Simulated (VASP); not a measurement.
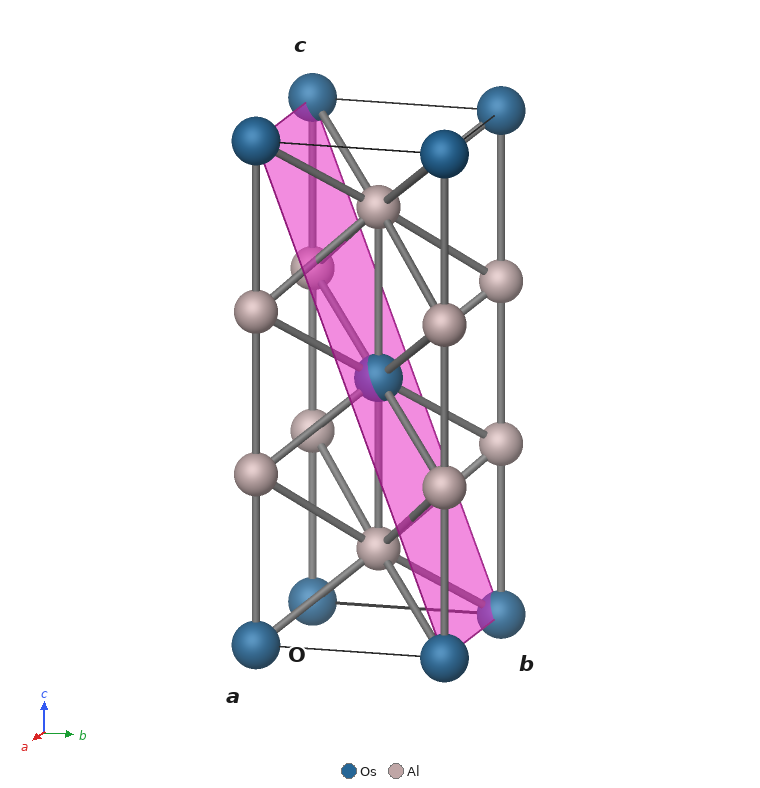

Crystal: Al₂Os, a cell listed in the Materials Project, as set up for an electronic-structure calculation. Every member of one family of equally spaced planes, hx + ky + lz = a whole number, that cuts the unit cell is shaded (one member passes through the origin O, touching the cell only at an edge or corner). Geometry calculated from the standardised cell; symmetry tolerance 0.002 Å.

a = 3.155 Å, b = 3.155 Å, c = 8.303 Å, α = 90.00°, β = 90.00°, γ = 90.00°.

**Index the planes.**

(0 1 1); the opposite sign names the same planes. The member next to the origin meets the axes a never, b at 1, c at 1.

**What is the spacing?**

d = 2.950 Å.

**Which atoms of the cell lie in these planes (within 0.03 Å)?**

all 2 Os.

**The space group is I4/mmm (No. 139). How many reflections hkl are equivalent to this one (itself included), and does it occur?**

8 reflections are equivalent in the Laue class 4/mmm. The space group allows the reflection.

Run time: the PBE single point behind this (3 atoms in its input) took 82 s of wall time on one MPI rank of AMD EPYC 9R45 (Zen 5). The command was `mpirun -np 1 vasp_std > vasp.out`. The host was shared with other jobs, which can slow a run.
